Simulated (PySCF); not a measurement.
Run report: Sb, density-of-states run

The run: density-of-states run of Sb (R-3m, 2 atoms in the cell). Method and program: Kohn-Sham DFT of a periodic cell in Gaussian orbitals, PBE, DZVP-MOLOPT-SR/GTH-PBE, no spin polarisation (PySCF 2.14.0).

The structure derives from an entry of the Crystallography Open Database. It belongs to a series of runs on one base structure; here: potentials = DZVP-MOLOPT-SR/GTH-PBE.

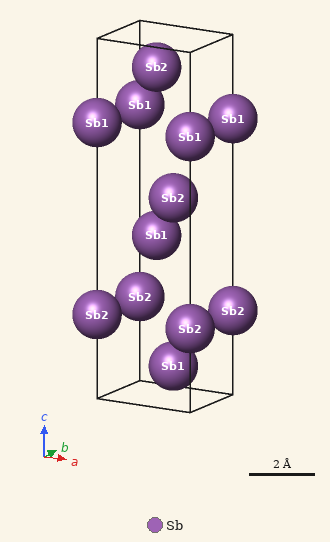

**Figure 1.** The structure as given in the input (spheres-only view of the cell 3 times as large as that of the calculation, set on its symmetry axes, seen slightly off an axis; atoms are numbered from 1 in the order of the input). An atom can appear more than once, as a periodic image.

The input:
```python
import json
import numpy as np
from pyscf.pbc import gto, scf, dft, df

cell = gto.Cell()
cell.basis = 'DZVP-MOLOPT-SR-GTH-q5'
cell.pseudo = 'GTH-PBE-q5'
cell.fromfile('Sb.xyz')
cell.ke_cutoff = 50  # hartree
cell.exp_to_discard = 0.02
cell.precision = 1e-08
cell.space_group_symmetry = True
cell.symmorphic = False
cell.max_memory = 5880  # MB
cell.verbose = 4
cell.build()

res = {}
kpts = cell.make_kpts([8, 8, 8], space_group_symmetry=True, time_reversal_symmetry=True)
cell.space_group_symmetry = False  # the mesh holds the operations; no search on the supercells of the integral code
mf = dft.KRKS(cell, kpts, xc='pbe')
mf = mf.multigrid_numint()
mf = mf.smearing(sigma=0.00183747, method='fermi')  # hartree
mf.conv_tol = 1e-07
mf.max_cycle = 60

mf.kernel()
res.update(converged=bool(mf.converged), e_tot=mf.e_tot, nelec=cell.nelectron, nao=cell.nao, mesh=list(map(int, cell.mesh)), a=cell.lattice_vectors().tolist(), coords=cell.atom_coords().tolist(),
           mo_energy=[np.real(x).tolist() for x in mf.mo_energy], mo_occ=[np.real(x).tolist() for x in mf.mo_occ])
res.update(e_free=mf.e_free, e_zero=mf.e_zero)
res.update(kpts=kpts.kpts_scaled_ibz.tolist(), weights=kpts.weights_ibz.tolist())
res['parts'] = {k: float(np.real(v)) for k, v in mf.scf_summary.items() if np.isscalar(v)}
json.dump(res, open('results.json', 'w'))
if not mf.converged:
    raise SystemExit('SCF not converged')

print('levels (eV)')
for i, kp in enumerate(res['kpts'][:40]):
    print('k %7.4f %7.4f %7.4f  ' % tuple(kp), ' '.join('%.3f' % (x * 27.211386) for x in res['mo_energy'][i][:10]))

mf = mf.to_khf()  # unfold to the whole mesh
kpts = mf.kpts
# Mulliken populations
dm, s = np.asarray(mf.make_rdm1()), np.asarray(mf.get_ovlp())
sites = cell.aoslice_by_atom()[:, 2:]
tot = np.einsum('kij,kji->i', dm, s).real / len(kpts)
res['mulliken'] = [cell.atom_charge(i) - tot[a0:a1].sum() for i, (a0, a1) in enumerate(sites)]
print('Mulliken charges', np.round(res['mulliken'], 5))

# density of states, Gaussians of 0.15 eV
e = np.asarray(mf.mo_energy).real.reshape(1, -1) * 27.211386
ef = mf.get_fermi()
ef = np.max(ef) * 27.211386
x = np.arange(-15, 10.01, 0.1) + round(ef, 1)
dos = np.exp(-((x[:, None, None] - e) / 0.15) ** 2 / 2).sum(-1).T / (0.15 * np.sqrt(2 * np.pi) * len(kpts)) * 2
res.update(dos_e=x.tolist(), dos=dos.tolist())
for a, b in zip(x[::5], dos.T[::5]):
    print('%8.2f' % a, ' '.join('%9.4f' % y for y in b))
res['done'] = True
json.dump(res, open('results.json', 'w'))
```

File Sb.xyz:
```
2
Lattice="2.1542000000 1.2437279499 3.7580000000 -2.1542000000 1.2437279499 3.7580000000 0.0000000000 -2.4874558998 3.7580000000" Properties=species:S:1:pos:R:3 pbc="T T T"
Sb     0.0000000000      0.0000000000      8.6416337400
Sb     0.0000000000      0.0000000000      2.6323662600
```

Launched with:
```bash
OMP_NUM_THREADS=4 python -u run.py > log
```

Output:
```
Discarded 0 diffused primitive functions, 0 contracted functions
time reversal: False
k-points in IBZ                         weights
  0:  0.000000,  0.000000,  0.000000    1/512
  1:  0.500000,  0.000000,  0.000000    3/512
  2:  0.500000,  0.500000,  0.000000    3/512
  3:  0.500000,  0.500000,  0.500000    1/512
  4:  0.625000,  0.000000,  0.000000    6/512
  5:  0.625000,  0.375000,  0.000000    6/512
  6:  0.625000,  0.500000,  0.000000    12/512
  7:  0.625000,  0.500000,  0.375000    6/512
  8:  0.625000,  0.500000,  0.500000    6/512
  9:  0.625000,  0.625000,  0.000000    6/512
 10:  0.625000,  0.625000,  0.375000    6/512
 11:  0.625000,  0.625000,  0.500000    6/512
 12:  0.625000,  0.625000,  0.625000    2/512
 13:  0.750000,  0.000000,  0.000000    6/512
 14:  0.750000,  0.250000,  0.000000    6/512
 15:  0.750000,  0.375000,  0.000000    12/512
 16:  0.750000,  0.375000,  0.375000    6/512
 17:  0.750000,  0.500000,  0.000000    12/512
 18:  0.750000,  0.500000,  0.250000    6/512
 19:  0.750000,  0.500000,  0.375000    12/512
 20:  0.750000,  0.500000,  0.500000    6/512
 21:  0.750000,  0.625000,  0.000000    12/512
 22:  0.750000,  0.625000,  0.250000    12/512
 23:  0.750000,  0.625000,  0.375000    12/512
 24:  0.750000,  0.625000,  0.500000    12/512
 25:  0.750000,  0.625000,  0.625000    6/512
 26:  0.750000,  0.750000,  0.000000    6/512
 27:  0.750000,  0.750000,  0.250000    6/512
 28:  0.750000,  0.750000,  0.375000    6/512
 29:  0.750000,  0.750000,  0.500000    6/512
 30:  0.750000,  0.750000,  0.625000    6/512
 31:  0.750000,  0.750000,  0.750000    2/512
 32:  0.875000,  0.000000,  0.000000    6/512
 33:  0.875000,  0.125000,  0.000000    6/512
 34:  0.875000,  0.250000,  0.000000    12/512
 35:  0.875000,  0.250000,  0.250000    6/512
 36:  0.875000,  0.375000,  0.000000    12/512
 37:  0.875000,  0.375000,  0.250000    12/512
 38:  0.875000,  0.375000,  0.375000    6/512
 39:  0.875000,  0.500000,  0.000000    12/512
 40:  0.875000,  0.500000,  0.125000    6/512
 41:  0.875000,  0.500000,  0.250000    12/512
 42:  0.875000,  0.500000,  0.375000    12/512
 43:  0.875000,  0.500000,  0.500000    6/512
 44:  0.875000,  0.625000,  0.000000    12/512
 45:  0.875000,  0.625000,  0.125000    12/512
 46:  0.875000,  0.625000,  0.250000    12/512
 47:  0.875000,  0.625000,  0.375000    12/512
 48:  0.875000,  0.625000,  0.500000    12/512
 49:  0.875000,  0.625000,  0.625000    6/512
 50:  0.875000,  0.750000,  0.000000    12/512
 51:  0.875000,  0.750000,  0.125000    12/512
 52:  0.875000,  0.750000,  0.250000    12/512
 53:  0.875000,  0.750000,  0.375000    12/512
 54:  0.875000,  0.750000,  0.500000    12/512
 55:  0.875000,  0.750000,  0.625000    12/512
 56:  0.875000,  0.750000,  0.750000    6/512
 57:  0.875000,  0.875000,  0.000000    6/512
 58:  0.875000,  0.875000,  0.125000    6/512
 59:  0.875000,  0.875000,  0.250000    6/512
 60:  0.875000,  0.875000,  0.375000    6/512
 61:  0.875000,  0.875000,  0.500000    6/512
 62:  0.875000,  0.875000,  0.625000    6/512
 63:  0.875000,  0.875000,  0.750000    6/512
 64:  0.875000,  0.875000,  0.875000    2/512

******** <class 'pyscf.pbc.scf.smearing.SmearingKsymAdaptedKRKS'> ********
method = SmearingKsymAdaptedKRKS
initial guess = minao
damping factor = 0
level_shift factor = 0
DIIS = <class 'pyscf.scf.diis.CDIIS'>
diis_start_cycle = 1
diis_space = 8
diis_damp = 0
SCF conv_tol = 1e-07
SCF conv_tol_grad = None
SCF max_cycles = 60
direct_scf = True
direct_scf_tol = 1e-13

******** PBC SCF flags ********
N kpts (BZ) = 512
N kpts (IBZ) = 65
Exchange divergence treatment (exxdiv) = ewald
    madelung (= occupied orbital energy shift) = 0.0486587388161209
    Total energy shift due to Ewald probe charge = -1/2 * Nelec*madelung = -0.243293694081
DF object = <pyscf.pbc.df.fft.FFTDF object>
XC functionals = pbe
small_rho_cutoff = 0
Uniform grid, mesh = [29 29 29]
Set gradient conv threshold to 0.000316228
nelec by numeric integration = 10.000000000000005
init E= -10.8960497411617
    sigma = 0.00183747  Optimized mu = 0.271406552903  entropy = 0.0683201537707
nelec by numeric integration = 10.000000000002743
    Total E(T) = -11.0603813618076  Free energy = -11.0605068980405  E0 = -11.060444129924
cycle= 1 E= -11.0603813618076  delta_E= -0.164  |g|= 0.264  |ddm|= 24.1
    sigma = 0.00183747  Optimized mu = 0.255705688851  entropy = 0.0486218131646
nelec by numeric integration = 10.00000000000277
    Total E(T) = -11.0612056458717  Free energy = -11.0612949869947  E0 = -11.0612503164332
cycle= 2 E= -11.0612056458717  delta_E= -0.000824  |g|= 0.174  |ddm|= 5.36
    sigma = 0.00183747  Optimized mu = 0.257906183209  entropy = 0.0661226580966
nelec by numeric integration = 10.000000000002725
    Total E(T) = -11.0616263138125  Free energy = -11.0617478122131  E0 = -11.0616870630128
cycle= 3 E= -11.0616263138125  delta_E= -0.000421  |g|= 0.0306  |ddm|= 2.21
    sigma = 0.00183747  Optimized mu = 0.258138059971  entropy = 0.0640368880343
nelec by numeric integration = 10.000000000002736
    Total E(T) = -11.0616447806003  Free energy = -11.061762446461  E0 = -11.0617036135307
cycle= 4 E= -11.0616447806003  delta_E= -1.85e-05  |g|= 0.000412  |ddm|= 0.396
    sigma = 0.00183747  Optimized mu = 0.258126033302  entropy = 0.0640666413576
nelec by numeric integration = 10.000000000002743
    Total E(T) = -11.0616447286073  Free energy = -11.0617624491388  E0 = -11.061703588873
cycle= 5 E= -11.0616447286073  delta_E= 5.2e-08  |g|= 1.02e-05  |ddm|= 0.00515
    sigma = 0.00183747  Optimized mu = 0.258126016088  entropy = 0.0640664122043
nelec by numeric integration = 10.000000000002741
    Total E(T) = -11.0616447290307  Free energy = -11.0617624491411  E0 = -11.0617035890859
Extra cycle  E= -11.0616447290307  delta_E= -4.23e-10  |g|= 3.34e-06  |ddm|= 0.000204
converged SCF energy = -11.0616447290307
levels (eV)
k  0.0000  0.0000  0.0000   -5.741 2.147 4.894 5.157 5.157 9.051 9.696 9.696 12.777 12.777
k  0.5000  0.0000  0.0000   -3.414 -2.695 4.949 5.080 6.617 6.730 7.107 7.391 16.426 16.459
k  0.5000  0.5000  0.0000   -3.407 -1.068 1.455 3.167 3.260 8.673 11.931 13.391 13.856 16.132
k  0.5000  0.5000  0.5000   -4.236 -2.044 5.571 5.571 6.491 7.032 7.032 8.066 15.502 16.598
k  0.6250  0.0000  0.0000   -4.262 -1.587 4.955 4.997 6.213 7.344 7.477 7.665 14.844 15.168
k  0.6250  0.3750  0.0000   -2.933 -2.105 1.558 3.686 3.920 9.824 10.271 11.829 12.987 15.677
k  0.6250  0.5000  0.0000   -3.478 -1.231 1.650 3.344 3.537 9.314 11.252 12.211 13.061 17.440
k  0.6250  0.5000  0.3750   -3.846 -1.832 2.844 3.681 6.564 7.177 10.209 10.769 13.929 15.156
k  0.6250  0.5000  0.5000   -4.158 -1.874 4.030 4.850 5.889 8.031 8.144 9.467 14.159 16.821
k  0.6250  0.6250  0.0000   -4.003 -0.630 2.239 3.463 3.493 8.908 11.521 11.996 13.080 15.743
k  0.6250  0.6250  0.3750   -3.763 -1.785 2.255 4.399 5.216 8.716 9.167 11.737 13.914 15.481
k  0.6250  0.6250  0.5000   -4.296 -1.672 3.773 5.295 6.359 7.464 7.810 9.815 14.533 15.305
k  0.6250  0.6250  0.6250   -4.627 -1.398 5.445 5.445 6.389 7.392 7.392 8.255 14.703 15.329
k  0.7500  0.0000  0.0000   -5.086 -0.041 4.912 5.007 5.834 8.222 8.335 8.390 13.315 13.654
k  0.7500  0.2500  0.0000   -3.969 -1.509 2.657 5.116 5.306 7.626 8.142 11.256 13.379 15.139
k  0.7500  0.3750  0.0000   -3.043 -2.448 2.260 4.328 4.661 8.539 8.972 11.535 13.939 14.785
k  0.7500  0.3750  0.3750   -3.289 -1.781 1.538 3.733 4.255 9.637 10.015 12.971 13.090 15.936
k  0.7500  0.5000  0.0000   -3.557 -1.757 2.471 3.827 4.287 9.426 9.772 11.051 12.202 16.698
k  0.7500  0.5000  0.2500   -2.952 -2.034 1.946 1.966 6.225 7.632 11.977 11.994 13.770 13.928
k  0.7500  0.5000  0.3750   -3.456 -1.657 1.846 2.823 5.561 8.454 10.898 12.304 13.432 15.262
k  0.7500  0.5000  0.5000   -3.925 -1.452 2.451 3.993 4.670 9.570 9.655 11.372 12.914 17.101
k  0.7500  0.6250  0.0000   -4.366 -0.595 3.031 3.748 4.272 9.532 10.210 10.562 11.999 16.388
k  0.7500  0.6250  0.2500   -3.125 -2.016 1.965 2.720 5.400 8.332 10.759 12.127 13.380 14.974
k  0.7500  0.6250  0.3750   -3.523 -1.767 2.023 3.112 6.311 7.505 10.727 11.947 13.752 14.396
k  0.7500  0.6250  0.5000   -4.209 -1.310 2.915 3.960 6.136 7.718 9.811 10.753 13.295 16.082
k  0.7500  0.6250  0.6250   -4.689 -0.954 4.298 4.588 5.893 8.131 8.832 9.371 13.147 15.685
k  0.7500  0.7500  0.0000   -4.912 0.218 3.557 4.027 4.966 9.110 9.369 10.727 12.721 14.675
k  0.7500  0.7500  0.2500   -3.513 -1.872 2.619 3.865 4.358 9.214 9.539 10.778 12.863 17.085
k  0.7500  0.7500  0.3750   -3.432 -2.087 2.230 4.288 5.086 8.684 8.916 11.379 13.983 15.041
k  0.7500  0.7500  0.5000   -4.249 -1.259 2.577 4.995 6.017 7.877 8.281 11.361 13.825 14.768
k  0.7500  0.7500  0.6250   -4.882 -0.600 3.769 5.625 7.007 7.385 7.410 10.119 13.747 13.906
k  0.7500  0.7500  0.7500   -5.214 -0.085 5.271 5.271 6.060 8.221 8.221 8.657 13.622 13.898
k  0.8750  0.0000  0.0000   -5.586 1.424 4.921 5.103 5.401 8.941 9.257 9.271 12.550 12.820
k  0.8750  0.1250  0.0000   -5.299 0.621 4.251 5.427 5.776 8.130 8.219 9.927 12.544 13.372
k  0.8750  0.2500  0.0000   -4.681 -0.681 3.737 5.554 5.948 7.293 7.584 9.973 13.161 14.033
k  0.8750  0.2500  0.2500   -4.311 -0.703 3.383 3.779 3.963 9.215 10.097 10.393 12.671 16.073
k  0.8750  0.3750  0.0000   -3.773 -2.061 3.631 5.080 5.695 7.269 7.636 9.496 14.582 15.384
k  0.8750  0.3750  0.2500   -3.723 -1.292 2.374 3.104 4.446 9.097 10.379 11.418 12.855 16.466
k  0.8750  0.3750  0.3750   -3.453 -1.311 1.734 3.415 3.528 9.122 11.089 12.880 13.093 17.061
k  0.8750  0.5000  0.0000   -3.512 -2.376 3.821 4.570 5.414 7.846 8.035 9.019 14.527 16.463
Mulliken charges [-0. -0.]
   -8.00    0.0000
   -7.50    0.0000
   -7.00    0.0000
   -6.50    0.0000
   -6.00    0.0050
   -5.50    0.2263
   -5.00    0.3904
   -4.50    0.6513
   -4.00    0.8680
   -3.50    1.1439
   -3.00    0.7993
   -2.50    0.4707
   -2.00    0.9794
   -1.50    0.9887
   -1.00    0.5442
   -0.50    0.6078
   -0.00    0.1267
    0.50    0.2416
    1.00    0.0138
    1.50    0.5452
    2.00    0.8888
    2.50    0.7814
    3.00    1.4198
    3.50    1.3230
    4.00    1.4012
    4.50    1.6702
    5.00    1.3538
    5.50    1.4455
    6.00    0.9976
    6.50    0.3694
    7.00    0.3345
    7.50    1.4764
    8.00    1.1666
    8.50    1.1833
    9.00    1.2737
    9.50    1.6271
   10.00    1.0820
   10.50    1.3499
   11.00    0.6870
   11.50    0.5961
   12.00    0.9596
   12.50    0.9876
   13.00    1.5502
   13.50    0.8349
   14.00    1.4252
   14.50    0.8503
   15.00    0.9482
   15.50    0.7193
   16.00    1.4696
   16.50    1.8241
   17.00    0.8392
```

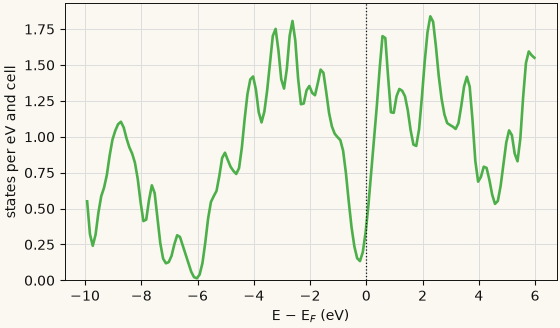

**Figure 2.** Density of states from the levels on the mesh of the run, whose fine structure reflects that mesh, with energies from the Fermi level of the run. At the top of the window the curve may fall because the computed bands end.

Summary:

| quantity | value |
| --- | --- |
| outcome | converged |
| space group (tolerance 0.01 Å) | R-3m (166) |
| electrons treated | 10 |
| free energy | −301.0059 eV |
| total energy | −301.0027 eV |
| Fermi energy | 7.024 eV |
| gap on the k-point mesh | none (metallic) |
| hardware | 4 threads of Intel Xeon @ 2.70GHz, 189 GiB of memory available, shared host |
| wall time | 65 s (CPU time 4 min) |
| peak memory | 5 GiB |
